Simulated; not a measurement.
PbI2, space group R-3m:H (No. 166), a = 4.564 Å, b = 4.564 Å, c = 21.236 Å, α = 90.00°, β = 90.00°, γ = 120.00°

```tsv
site	Wyckoff	x	y	z
Pb	3a	0.0000	0.0000	0.0000
I	6c	0.3333	0.6667	0.9116
```

Origin: coordinates from a relaxation with DFT, r2SCAN+rVV10, plane waves, PAW.

Question: Describe the coordination of Pb.

Answer: PbI6: an essentially ideal octahedron (coordination number 6, S = 0.00; next best trigonal prism, S = 16.6). Bonds: 6 × Pb–I 3.24 Å. The next neighbour, not counted, lies at 4.56 Å.

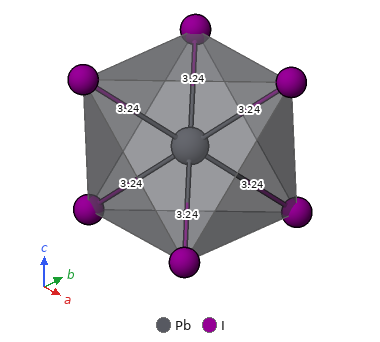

The polyhedron about Pb. Shape measures S are computed against regular polyhedra or, for capped shapes, the nearer of the equal-edge and equal-bond forms.

The r2SCAN+rVV10 relaxation behind this (3 atoms in its input) took 31 s of wall time on 2 threads (processor not recorded). The program was a development build.
